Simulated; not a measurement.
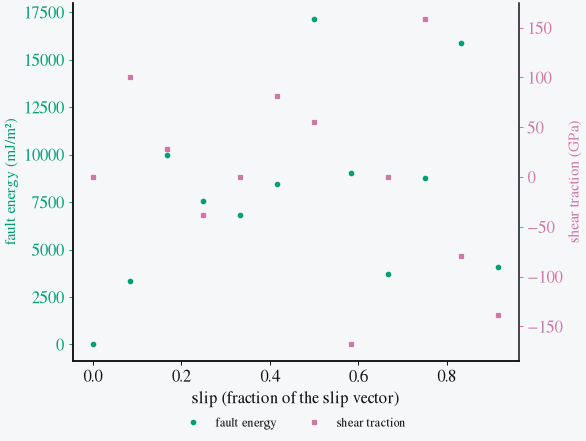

Plotted: fault energy and shear traction against slip for Al₂O₃, space group R-3c (No. 167).

Cell as given: a = 4.809 Å, b = 4.809 Å, c = 9.179 Å, α = 74.81°, β = 74.81°, γ = 60.00°; 20 atoms.

Calculation: rigid slide of a crystal across a plane by tilting cell vector c, one fault a cell, unrelaxed, by plane-wave density functional theory with PAW datasets, free energies less that of the undisturbed cell; scalar-relativistic. Level: PBE, no spin polarisation.

| setting | value |
| --- | --- |
| wave cutoff | 420 eV |
| k mesh | 6×6×3 |
| occupations | Gaussian |
| smearing width | 0.05 eV |
| k shift | (0, 0, 0) (mesh steps) |
| start | relaxed |
| height of the cut | 0 (fraction of cell vector c) |
| slip vector | (1, 1) (multiples of cell vectors a and b) |

Give the values behind the plot as a table.

| slip (fraction of the slip vector) | fault energy (mJ/m²) | shear traction (GPa) |
| --- | --- | --- |
| 0.0000 | 0.0 | 0 |
| 0.0833 | 3344.5 | 100 |
| 0.1667 | 9957.2 | 28 |
| 0.2500 | 7560.9 | −38 |
| 0.3333 | 6824.4 | 0 |
| 0.4167 | 8443.9 | 81 |
| 0.5000 | 17137.2 | 56 |
| 0.5833 | 9013.3 | −168 |
| 0.6667 | 3712.9 | 0 |
| 0.7500 | 8768.0 | 159 |
| 0.8333 | 15864.8 | −79 |
| 0.9167 | 4103.3 | −138 |

Caveats: atoms far too close at some points of the scan; odd k mesh can miss points on the zone edge.

Run times: 12 of the runs behind this (PBE single point; inputs of 20 atoms) took 8.3 to 33 s of wall time each (median 22 s), on 2 threads of AMD EPYC 7R43 (Zen 3). Launch command: `dft run input.yaml --threads 2 --pin off --max-ram 5120MiB --backend cpu --events-out ev --progress --plain --runs-dir out`. The hosts were shared, and the program was a development build.
